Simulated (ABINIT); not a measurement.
**WSi2: geometry relaxation (part 4 of 4)**

Continued. System: WSi2 (3 atoms in the cell). Method: Kohn-Sham DFT of a periodic cell, LDA, PseudoDojo NC SR LDA v0.4.1 standard, no spin polarisation (ABINIT 10.8.3); cutoff 952.4 eV, 9×9×9 k-mesh, fermi-dirac of 0.05 eV. The structure derives from an entry of the Crystallography Open Database.

Geometry of the input (Å; fractional positions):
```
-1.6069  1.6069  3.9150
1.6069  -1.6069  3.9150
1.6069  1.6069  -3.9150
W  0.0000  0.0000  0.0000
Si 0.6653  0.6653  -0.0000
Si 0.3347  0.3347  0.0000
```

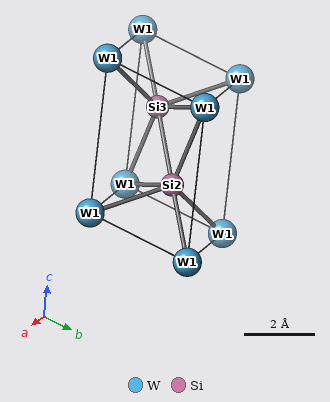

*The geometry at step 6 of the log (ball-and-stick view of the reduced cell, seen slightly off an axis; atoms are numbered from 1 in the order of the input).*

Trajectory as extended XYZ, continued:
```
3
Lattice="-1.5920 1.5920 3.8812 1.5920 -1.5920 3.8812 1.5920 1.5920 -3.8812" Properties=species:S:1:pos:R:3:forces:R:3 step=5 energy=-2299.30885
W     0.0000    0.0000    0.0000    0.0000   0.0000   0.0000
Si    0.0000    0.0000    5.1634    0.0000   0.0000   0.0025
Si    0.0000    0.0000    2.5990    0.0000   0.0000  -0.0025
3
Lattice="-1.5920 1.5920 3.8812 1.5920 -1.5920 3.8812 1.5920 1.5920 -3.8812" Properties=species:S:1:pos:R:3:forces:R:3 step=6 energy=-2299.30885
W     0.0000    0.0000    0.0000    0.0000   0.0000   0.0000
Si    0.0000    0.0000    5.1635    0.0000   0.0000   0.0006
Si    0.0000    0.0000    2.5989    0.0000   0.0000  -0.0006
3
Lattice="-1.5920 1.5920 3.8811 1.5920 -1.5920 3.8811 1.5920 1.5920 -3.8811" Properties=species:S:1:pos:R:3:forces:R:3 step=7 energy=-2299.30885
W     0.0000    0.0000    0.0000    0.0000   0.0000   0.0000
Si    0.0000    0.0000    5.1634    0.0000   0.0000   0.0001
Si    0.0000    0.0000    2.5988    0.0000   0.0000  -0.0001
```

Key numbers:

- outcome: converged
- space group (tolerance 0.01 Å): I4/mmm (139)
- electrons treated: 22
- free energy: −2299.3089 eV
- Fermi energy: 14.344 eV
- gap on the k-point mesh: none (metallic)
- pressure: 0.00 GPa
- final volume: 39.35 Å³
- largest force (length of the vector) at the end: under 0.001 eV/Å
- final cell: a = 4.487 Å, b = 4.487 Å, c = 4.487 Å, α = 138.44°, β = 138.44°, γ = 60.24°
- hardware: 1 thread of AMD EPYC (Zen 5), 32 GiB of memory available, shared host
- wall time: 11 min
- peak memory: 0.15 GiB

Spin–orbit coupling is left out, which matters for W.
